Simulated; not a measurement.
Geometry relaxation of NaSr3IrO6 (part 1 of 3)

NaSr3IrO6 (R-3c, 22 atoms in the cell), computed with DFT PBE, scalar-relativistic, plane waves, PAW, spin-polarised.

The structure derives from an entry of the Crystallography Open Database. Figures and captions count atoms from 1; the log counts them from 0 in places.

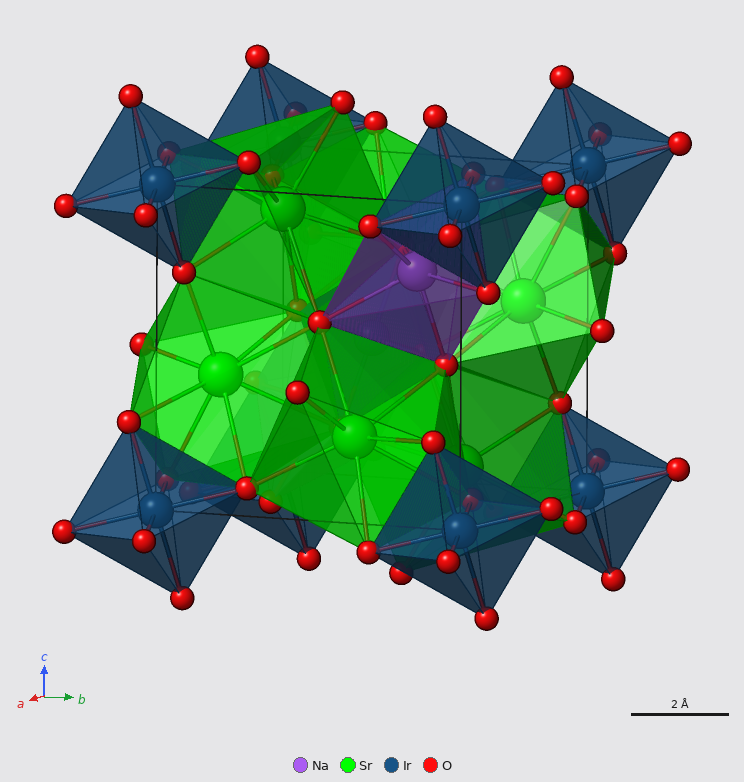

Fig. 1: The input geometry (polyhedral view of the cell of the calculation, seen slightly off an axis; polyhedra are completed across the faces of the cell).

**Results in brief**

| quantity | value |
| --- | --- |
| outcome | converged |
| space group (tolerance 0.01 Å) | R-3c (167) |
| electrons treated | 184 |
| free energy | −54934.2506 eV |
| Fermi energy | 9.652 eV |
| gap on the k-point mesh | none (metallic) |
| net moment of the cell | 4.00 μB |
| integrated absolute moment | 4.11 μB |
| pressure | 0.01 GPa |
| final volume | 316.63 Å³ |
| largest force (length of the vector) at the end, held atoms and coordinates included | 0.001 eV/Å |
| final cell | a = 6.816 Å, b = 6.816 Å, c = 6.816 Å, α = 90.78°, β = 90.78°, γ = 90.78° |
| hardware | 4 threads of Arm Neoverse N1, 98 GiB of memory available, shared host |
| wall time | 6.3 min (CPU time 25 min) |
| peak memory | 1.5 GiB |

**Notes**

Spin–orbit coupling is left out, which matters for Ir.

**Input**
```yaml
crystal:
  lattice:
    - [4.818, 2.781673597, 3.852]
    - [-4.818, 2.781673597, 3.852]
    - [0.0, -5.5633471939, 3.852]
  atoms:
    - { symbol: Na, position: [0.25, 0.25, 0.25] }
    - { symbol: Na, position: [0.75, 0.75, 0.75] }
    - { symbol: Sr, position: [0.89256, 0.60744, 0.25] }
    - { symbol: Sr, position: [0.25, 0.89256, 0.60744] }
    - { symbol: Sr, position: [0.60744, 0.25, 0.89256] }
    - { symbol: Sr, position: [0.10744, 0.39256, 0.75] }
    - { symbol: Sr, position: [0.75, 0.10744, 0.39256] }
    - { symbol: Sr, position: [0.39256, 0.75, 0.10744] }
    - { symbol: Ir, position: [0.0, 0.0, 0.0], spin: 2.0 }
    - { symbol: Ir, position: [0.5, 0.5, 0.5], spin: 2.0 }
    - { symbol: O, position: [0.2758, 0.0769, 0.9428] }
    - { symbol: O, position: [0.9428, 0.2758, 0.0769] }
    - { symbol: O, position: [0.0769, 0.9428, 0.2758] }
    - { symbol: O, position: [0.5572, 0.4231, 0.2242] }
    - { symbol: O, position: [0.4231, 0.2242, 0.5572] }
    - { symbol: O, position: [0.2242, 0.5572, 0.4231] }
    - { symbol: O, position: [0.7242, 0.9231, 0.0572] }
    - { symbol: O, position: [0.0572, 0.7242, 0.9231] }
    - { symbol: O, position: [0.9231, 0.0572, 0.7242] }
    - { symbol: O, position: [0.4428, 0.5769, 0.7758] }
    - { symbol: O, position: [0.5769, 0.7758, 0.4428] }
    - { symbol: O, position: [0.7758, 0.4428, 0.5769] }
basis:
  ecutwfc: 420
  ecutrho_ratio: 4
kpoints:
  mp_grid: { grid: [4, 4, 4] }
hamiltonian:
  xc: pbe
  pseudopotentials: { kind: paw, frozen_core: stored }
scf:
  occupations: { method: gaussian, width: 0.05 }
output:
  forces: true
  stress: true
  eigenvalues: true
  populations: true
magnetization:
  spin_polarized: true
relax:
  f_tol: 0.01
  max_steps: 60
  cell: { stress_tol: 0.04 }
```

Command:
```bash
dft run input.yaml --threads 4 --pin off --max-ram 10240MiB --backend cpu --events-out ev --progress --plain --runs-dir out
```

**The program's output**
```
Engine: dft, aarch64-unknown-linux-gnu
Pseudopotentials: kind: paw
Pseudopotential: Na, paw, valence charge 9, recommended cutoff 420 eV (normal), Na.paw
Pseudopotential: Sr, paw, valence charge 10, recommended cutoff 420 eV (normal), Sr.paw
Pseudopotential: Ir, paw, valence charge 17, recommended cutoff 420 eV (normal), Ir.paw
Pseudopotential: O, paw, valence charge 6, recommended cutoff 420 eV (normal), O.paw
Functional definition: PBE
  parameter kappa = 0.804
  parameter beta = 0.06672455060314922
  exchange = pbe_x(kappa = kappa, mu = beta*pi^2/3)
  correlation = pbe_c(beta = beta)
Crystal: 22 atoms, lattice volume = 309.749 Å³
Basis set: ecut = 420 eV, 6049 PW (Γ), exchange–correlation on 96×96×96 points (8 copies of the dense FFT grid, shifted against one another)
Bands: 116, of which v1, the nominal top of the filled ones, is band 92 counted from 1 (91 counted from 0)
Symmetry: 12 space group operations
Space group: R-3c (ITA 167), of the structure as read, at distance tolerance 6.8e-5 Å
Magnetic group: BNS 167.103 (UNI 1333), of the structure as read, at distance tolerance 6.8e-5 Å
k-points: 13 of 64
Non-local potential: Na, projectors of the file, l = 0: 3, l = 1: 2, l = 2: 1
Non-local potential: Sr, projectors of the file, l = 0: 3, l = 1: 2, l = 2: 2
Non-local potential: Ir, projectors of the file, l = 0: 3, l = 1: 2, l = 2: 2, l = 3: 1
Non-local potential: O, projectors of the file, l = 0: 2, l = 1: 2, l = 2: 1
PAW form: soft (Blöchl's): semilocal exchange-correlation on the pseudo side does not see the compensation charge
PAW one-centre angular grid: Na, 110 points (default); XC on 64 Gauss nodes
PAW one-centre angular grid: Sr, 110 points (default); XC on 64 Gauss nodes
PAW one-centre angular grid: Ir, 590 points (default); XC on 64 Gauss nodes
PAW one-centre angular grid: O, 110 points (default); XC on 64 Gauss nodes
Initial density: superposition of atomic densities (chi_scale 0.1, normalization cell, long waves kept (reshape's long-wave potential 0.03 eV rms))
Starting moments: Σ|m| = 4 μB on 2 of 22 sites
Initial wavefunctions: pseudopotential atomic-orbital guess
Functional: x = pbe(κ = 0.804, μ = 0.2195149727645171), c = pbe(β = 0.06672455060314922)
SCF iter   1: F=—  HF=-54945.333149 eV  |F-HF|=—  |Δ(HF+E_count)|=         —  Δρ=5.13e-2 (↑5.13e-2 ↓4.36e-2)  dr2=5.64e1  dr2_m=3.11e-1  M=4.000 μB ∫|m|=4.187 μB  β_m=0.30  ethr=3.10e-3  ⟨swp⟩=9.1  Hψ=15223  notcnv=0  defer=46
Mixer restart at iter 1: flushing history
preconditioner: auto → Kerker (q_TF=auto, 2.501 Å⁻¹)  [metal: Δε(μ)=0.040 eV  Ē_g=13.721 eV  σ=0.050 eV  W_gap=0.43  n_scr=80 (ndim 8)  ℏωp=25.0 eV  f_vac=0.000  D(μ)=4.75/eV (n_scr^D=26)]
spin=Collinear: Kerker preconditioning applied to the charge; magnetization (m = ρ↑ − ρ↓) channel mixes plain (no charge-response kernel on spin).
SCF iter   2: F=—  HF=-54940.716046 eV  |F-HF|=—  |Δ(HF+E_count)|=    4.62e0  Δρ=3.51e-2 (↑3.51e-2 ↓2.92e-2)  dr2=2.84e1  dr2_m=1.75e-1  M=4.000 μB ∫|m|=4.161 μB  β_m=0.61  ethr=3.10e-3  ⟨swp⟩=3.1  Hψ=5875  notcnv=0  defer=454
SCF iter   3: F=—  HF=-54933.580776 eV  |F-HF|=—  |Δ(HF+E_count)|=    7.14e0  Δρ=9.53e-3 (↑8.64e-3 ↓9.53e-3)  dr2=1.26e0  dr2_m=4.36e-2  M=4.000 μB ∫|m|=4.140 μB  β_m=0.78  ethr=3.10e-3  ⟨swp⟩=5.0  Hψ=6836  notcnv=0  defer=442
SCF iter   4: F=—  HF=-54934.039660 eV  |F-HF|=—  |Δ(HF+E_count)|=   4.59e-1  Δρ=5.40e-3 (↑5.40e-3 ↓4.91e-3)  dr2=2.41e-1  dr2_m=1.18e-2  M=4.000 μB ∫|m|=4.119 μB  β_m=0.82  ethr=6.84e-4  ⟨swp⟩=3.8  Hψ=6175  notcnv=0  defer=437
SCF iter   5: F=—  HF=-54934.099815 eV  |F-HF|=—  |Δ(HF+E_count)|=         —  Δρ=2.30e-3 (↑1.18e-3 ↓2.30e-3)  dr2=5.27e-2  dr2_m=2.18e-3  M=4.000 μB ∫|m|=4.100 μB  β_m=0.82  ethr=1.31e-4  ⟨swp⟩=3.2  Hψ=4374  notcnv=0  defer=435
Mixer restart at iter 5: flushing history
SCF iter   6: F=—  HF=-54934.100023 eV  |F-HF|=—  |Δ(HF+E_count)|=   2.08e-4  Δρ=9.77e-4 (↑9.77e-4 ↓8.09e-4)  dr2=1.62e-2  dr2_m=2.04e-4  M=4.000 μB ∫|m|=4.099 μB  β_m=0.91  ethr=2.87e-5  ⟨swp⟩=2.0  Hψ=4244  notcnv=0  defer=435
SCF iter   7: F=—  HF=-54934.103792 eV  |F-HF|=—  |Δ(HF+E_count)|=   3.77e-3  Δρ=5.13e-4 (↑5.13e-4 ↓4.99e-4)  dr2=4.10e-3  dr2_m=3.16e-5  M=4.000 μB ∫|m|=4.100 μB  β_m=0.92  ethr=8.78e-6  ⟨swp⟩=2.1  Hψ=4487  notcnv=0  defer=435
SCF iter   8: F=—  HF=-54934.105405 eV  |F-HF|=—  |Δ(HF+E_count)|=   1.61e-3  Δρ=2.28e-4 (↑1.82e-4 ↓2.28e-4)  dr2=1.27e-3  dr2_m=1.01e-5  M=4.000 μB ∫|m|=4.100 μB  β_m=0.96  ethr=2.23e-6  ⟨swp⟩=2.0  Hψ=3958  notcnv=0  defer=435
SCF iter   9: F=—  HF=-54934.105704 eV  |F-HF|=—  |Δ(HF+E_count)|=   2.99e-4  Δρ=1.21e-4 (↑7.80e-5 ↓1.21e-4)  dr2=2.10e-4  dr2_m=4.41e-6  M=4.000 μB ∫|m|=4.100 μB  β_m=0.98  ethr=6.90e-7  ⟨swp⟩=2.0  Hψ=4181  notcnv=0  defer=435
SCF iter  10: F=—  HF=-54934.105779 eV  |F-HF|=—  |Δ(HF+E_count)|=   7.60e-5  Δρ=2.75e-5 (↑2.69e-5 ↓2.75e-5)  dr2=1.46e-5  dr2_m=1.13e-7  M=4.000 μB ∫|m|=4.100 μB  β_m=0.99  ethr=1.14e-7  ⟨swp⟩=2.5  Hψ=4889  notcnv=0  defer=435
SCF iter  11: F=—  HF=-54934.105788 eV  |F-HF|=—  |Δ(HF+E_count)|=   8.10e-6  Δρ=1.58e-5 (↑1.58e-5 ↓1.58e-5)  dr2=2.75e-6  dr2_m=1.18e-8  M=4.000 μB ∫|m|=4.100 μB  β_m=0.93  ethr=7.95e-9  ⟨swp⟩=2.0  Hψ=5252  notcnv=0  defer=435
SCF iter  12: F=—  HF=-54934.105788 eV  |F-HF|=—  |Δ(HF+E_count)|=   1.67e-8  Δρ=4.78e-6 (↑4.78e-6 ↓4.73e-6)  dr2=5.23e-7  dr2_m=7.16e-9  M=4.000 μB ∫|m|=4.100 μB  β_m=0.97  ethr=1.49e-9  ⟨swp⟩=2.0  Hψ=5249  notcnv=0  defer=435
SCF iter  13: F=—  HF=-54934.105788 eV  |F-HF|=—  |Δ(HF+E_count)|=   2.03e-7  Δρ=1.56e-6 (↑1.44e-6 ↓1.56e-6)  dr2=7.64e-8  dr2_m=2.40e-10  M=4.000 μB ∫|m|=4.100 μB  β_m=0.98  ethr=2.84e-10  ⟨swp⟩=2.0  Hψ=5003  notcnv=0  defer=435
SCF iter  14: F=-54934.105788 eV  HF=-54934.105788 eV  |F-HF|=7.56e-9  |Δ(HF+E_count)|=   5.48e-9  Δρ=1.07e-6 (↑6.48e-7 ↓1.07e-6)  dr2=1.15e-8  dr2_m=4.41e-10  M=4.000 μB ∫|m|=4.100 μB  ethr=4.15e-11  ⟨swp⟩=13.1  Hψ=16375  notcnv=0
SCF 1 converged in 14 iterations: F = -54934.105788 eV  dr2 = 1.15e-8
  greatest PAW one-centre occupation: 1.000 electrons in one spin orbital (limit 2), on the Ir atom at site 9 (counted from 0), in its partial waves of l = 0
relax step   1: F+E_penalty+E_count = -54934.10578779 eV  Δ(F+E_penalty+E_count) = +0.000e0 eV  max|allowed force component| = 4.329e-1 eV/Å  Δτ_max = 0.0000 Å  P = +3.828 GPa  Ω = 309.749 Å³  (14 SCF iters, dr2 threshold 1.00e-7 eV, accepted)
Crystal: 22 atoms, lattice volume = 320.668 Å³
Basis set: ecut = 420 eV, 6277 PW (Γ), exchange–correlation on 96×96×96 points (8 copies of the dense FFT grid, shifted against one another)
Initial density: handed on by an earlier stage of this run
Starting moments: Σ|m| = 4 μB on 2 of 22 sites; this step starts from the density that it was given
Initial wavefunctions: those handed on with the density
iter 1 solved again at ethr=4.40e-5 eV; its pass at ethr=3.10e-3 eV (dr2=8.10e-2 eV) is discarded
SCF iter   1: F=—  HF=-54934.163485 eV  |F-HF|=—  |Δ(HF+E_count)|=         —  Δρ=2.34e-3 (↑2.34e-3 ↓2.03e-3)  dr2=8.08e-2  dr2_m=1.53e-3  M=4.000 μB ∫|m|=4.110 μB  β_m=0.65  ethr=4.40e-5  ⟨swp⟩=3.7  Hψ=13845  notcnv=0  defer=1
preconditioner: auto → Kerker (q_TF=auto, 2.217 Å⁻¹)  [metal: Δε(μ)=0.031 eV  Ē_g=14.872 eV  σ=0.050 eV  W_gap=0.32  n_scr=56 (ndim 8)  ℏωp=25.6 eV  f_vac=0.049  D(μ)=6.98/eV (n_scr^D=32)]
spin=Collinear: Kerker preconditioning applied to the charge; magnetization (m = ρ↑ − ρ↓) channel mixes plain (no charge-response kernel on spin).
SCF iter   2: F=—  HF=-54934.177655 eV  |F-HF|=—  |Δ(HF+E_count)|=   1.42e-2  Δρ=9.53e-4 (↑9.53e-4 ↓7.80e-4)  dr2=2.16e-2  dr2_m=2.67e-4  M=4.000 μB ∫|m|=4.108 μB  β_m=0.65  ethr=4.39e-5  ⟨swp⟩=2.0  Hψ=4110  notcnv=0
SCF iter   3: F=—  HF=-54934.174675 eV  |F-HF|=—  |Δ(HF+E_count)|=   2.98e-3  Δρ=3.27e-4 (↑3.27e-4 ↓3.02e-4)  dr2=2.19e-3  dr2_m=1.45e-5  M=4.000 μB ∫|m|=4.107 μB  β_m=0.74  ethr=1.17e-5  ⟨swp⟩=2.2  Hψ=4018  notcnv=0
SCF iter   4: F=—  HF=-54934.176744 eV  |F-HF|=—  |Δ(HF+E_count)|=   2.07e-3  Δρ=2.75e-4 (↑1.51e-4 ↓2.75e-4)  dr2=9.55e-4  dr2_m=2.75e-5  M=4.000 μB ∫|m|=4.108 μB  β_m=0.87  ethr=1.19e-6  ⟨swp⟩=2.0  Hψ=4254  notcnv=0  defer=2
SCF iter   5: F=—  HF=-54934.178197 eV  |F-HF|=—  |Δ(HF+E_count)|=   1.45e-3  Δρ=1.34e-4 (↑9.35e-5 ↓1.34e-4)  dr2=3.76e-4  dr2_m=8.18e-6  M=4.000 μB ∫|m|=4.108 μB  β_m=0.93  ethr=5.19e-7  ⟨swp⟩=2.0  Hψ=5340  notcnv=0  defer=2
SCF iter   6: F=—  HF=-54934.178212 eV  |F-HF|=—  |Δ(HF+E_count)|=   1.45e-5  Δρ=6.30e-5 (↑3.55e-5 ↓6.30e-5)  dr2=4.36e-5  dr2_m=1.34e-6  M=4.000 μB ∫|m|=4.108 μB  β_m=0.97  ethr=2.04e-7  ⟨swp⟩=2.0  Hψ=5354  notcnv=0  defer=2
SCF iter   7: F=—  HF=-54934.178268 eV  |F-HF|=—  |Δ(HF+E_count)|=   5.68e-5  Δρ=2.97e-5 (↑1.62e-5 ↓2.97e-5)  dr2=1.15e-5  dr2_m=3.56e-7  M=4.000 μB ∫|m|=4.108 μB  β_m=0.98  ethr=2.37e-8  ⟨swp⟩=2.0  Hψ=5362  notcnv=0  defer=2
SCF iter   8: F=—  HF=-54934.178278 eV  |F-HF|=—  |Δ(HF+E_count)|=   9.68e-6  Δρ=1.02e-5 (↑1.02e-5 ↓9.59e-6)  dr2=9.15e-7  dr2_m=8.03e-9  M=4.000 μB ∫|m|=4.108 μB  β_m=0.91  ethr=6.27e-9  ⟨swp⟩=2.0  Hψ=5376  notcnv=0  defer=2
SCF iter   9: F=-54934.178278 eV  HF=-54934.178278 eV  |F-HF|=3.42e-8  |Δ(HF+E_count)|=   1.19e-7  Δρ=2.75e-6 (↑2.35e-6 ↓2.75e-6)  dr2=1.11e-7  dr2_m=2.16e-9  M=4.000 μB ∫|m|=4.108 μB  ethr=4.97e-10  ⟨swp⟩=6.8  Hψ=12296  notcnv=0
SCF 2 converged in 9 iterations: F = -54934.178278 eV  dr2 = 1.11e-7
[... from here on the iterations of each SCF are left out, up to the last one ...]
relax step   2: F+E_penalty+E_count = -54934.17827793 eV  Δ(F+E_penalty+E_count) = -7.249e-2 eV  max|allowed force component| = 1.937e-1 eV/Å  Δτ_max = 0.0246 Å  P = -1.071 GPa  Ω = 320.668 Å³  energy of the carried Pulay correction = -3.156e-2 eV  (9 SCF iters, dr2 threshold 2.20e-6 eV, accepted)
Crystal: 22 atoms, lattice volume = 316.185 Å³
Basis set: ecut = 420 eV, 6193 PW (Γ), exchange–correlation on 96×96×96 points (8 copies of the dense FFT grid, shifted against one another)
preconditioner: auto → Kerker (q_TF=auto, 2.223 Å⁻¹)  [metal: Δε(μ)=0.002 eV  Ē_g=14.906 eV  σ=0.050 eV  W_gap=0.02  n_scr=56 (ndim 8)  ℏωp=25.7 eV  f_vac=0.042  D(μ)=7.09/eV (n_scr^D=32)]
spin=Collinear: Kerker preconditioning applied to the charge; magnetization (m = ρ↑ − ρ↓) channel mixes plain (no charge-response kernel on spin).
SCF 3 converged in 9 iterations: F = -54934.227991 eV  dr2 = 3.17e-8
relax step   3: F+E_penalty+E_count = -54934.22799126 eV  Δ(F+E_penalty+E_count) = -4.971e-2 eV  max|allowed force component| = 1.780e-2 eV/Å  Δτ_max = 0.0171 Å  P = -0.013 GPa  Ω = 316.185 Å³  energy of the carried Pulay correction = -1.873e-2 eV  (9 SCF iters, dr2 threshold 2.20e-6 eV, accepted)
Crystal: 22 atoms, lattice volume = 316.264 Å³
preconditioner: auto → Kerker (q_TF=auto, 2.223 Å⁻¹)  [metal: Δε(μ)=0.003 eV  Ē_g=14.914 eV  σ=0.050 eV  W_gap=0.04  n_scr=56 (ndim 8)  ℏωp=25.7 eV  f_vac=0.043  D(μ)=7.04/eV (n_scr^D=32)]
spin=Collinear: Kerker preconditioning applied to the charge; magnetization (m = ρ↑ − ρ↓) channel mixes plain (no charge-response kernel on spin).
SCF 4 converged in 6 iterations: F = -54934.228597 eV  dr2 = 3.05e-8
relax step   4: F+E_penalty+E_count = -54934.22859673 eV  Δ(F+E_penalty+E_count) = -6.055e-4 eV  max|allowed force component| = 1.137e-2 eV/Å  Δτ_max = 0.0023 Å  P = +0.001 GPa  Ω = 316.264 Å³  energy of the carried Pulay correction = -1.896e-2 eV  (6 SCF iters, dr2 threshold 1.02e-7 eV, accepted)
Crystal: 22 atoms, lattice volume = 316.313 Å³
preconditioner: auto → Kerker (q_TF=auto, 2.223 Å⁻¹)  [metal: Δε(μ)=0.006 eV  Ē_g=14.914 eV  σ=0.050 eV  W_gap=0.07  n_scr=56 (ndim 8)  ℏωp=25.7 eV  f_vac=0.043  D(μ)=7.02/eV (n_scr^D=32)]
spin=Collinear: Kerker preconditioning applied to the charge; magnetization (m = ρ↑ − ρ↓) channel mixes plain (no charge-response kernel on spin).
SCF 5 converged in 7 iterations: F = -54934.228628 eV  dr2 = 1.14e-9
relax step   5: F+E_penalty+E_count = -54934.22862755 eV  Δ(F+E_penalty+E_count) = -3.082e-5 eV  max|allowed force component| = 6.123e-3 eV/Å  Δτ_max = 0.0015 Å  P = -0.010 GPa  Ω = 316.313 Å³  energy of the carried Pulay correction = -1.910e-2 eV  (7 SCF iters, dr2 threshold 8.08e-9 eV, accepted)
Initial wavefunctions: pseudopotential atomic-orbital guess (no wavefunctions were taken with the density)
preconditioner: auto → Kerker (q_TF=auto, 2.223 Å⁻¹)  [metal: Δε(μ)=0.006 eV  Ē_g=14.915 eV  σ=0.050 eV  W_gap=0.07  n_scr=56 (ndim 8)  ℏωp=25.7 eV  f_vac=0.043  D(μ)=7.03/eV (n_scr^D=32)]
spin=Collinear: Kerker preconditioning applied to the charge; magnetization (m = ρ↑ − ρ↓) channel mixes plain (no charge-response kernel on spin).
SCF 6 converged in 10 iterations: F = -54934.250243 eV  dr2 = 5.05e-11
relax step   6: F+E_penalty+E_count = -54934.25024337 eV  Δ(F+E_penalty+E_count) = -2.162e-2 eV  max|allowed force component| = 5.996e-3 eV/Å  Δτ_max = 0.0000 Å  P = +0.104 GPa  Ω = 316.313 Å³  stress off target by 1.28e-1 GPa  SCF on the basis re-selected at this cell (its energy is not comparable with the rows above)  (10 SCF iters)
basis re-selected at this cell: Δ(F+E_penalty+E_count) = -2.162e-2 eV, ΔP = +0.114 GPa vs the last step (what re-selecting the basis moved, of the pressure what is left beyond the Pulay correction that the steps carried, after the strain that the cell walked since its last selection, with what the two solves' SCF thresholds leave and, on support functions, any second-order correction that the steps lacked; it is no measure of the basis error at this ecutwfc). This SCF's stress stands 1.28e-1 GPa from its target on what of the cell is left free (relax.cell.stress_tol is 4.00e-2 GPa) and its largest allowed force component is 6.00e-3 eV/Å (relax.f_tol is 1.00e-2 eV/Å): not within both, so this SCF does not close the relaxation
Crystal: 22 atoms, lattice volume = 316.626 Å³
preconditioner: auto → Kerker (q_TF=auto, 2.223 Å⁻¹)  [metal: Δε(μ)=0.008 eV  Ē_g=14.909 eV  σ=0.050 eV  W_gap=0.09  n_scr=56 (ndim 8)  ℏωp=25.7 eV  f_vac=0.044  D(μ)=7.03/eV (n_scr^D=32)]
spin=Collinear: Kerker preconditioning applied to the charge; magnetization (m = ρ↑ − ρ↓) channel mixes plain (no charge-response kernel on spin).
SCF 7 converged in 8 iterations: F = -54934.249532 eV  dr2 = 9.33e-9
```
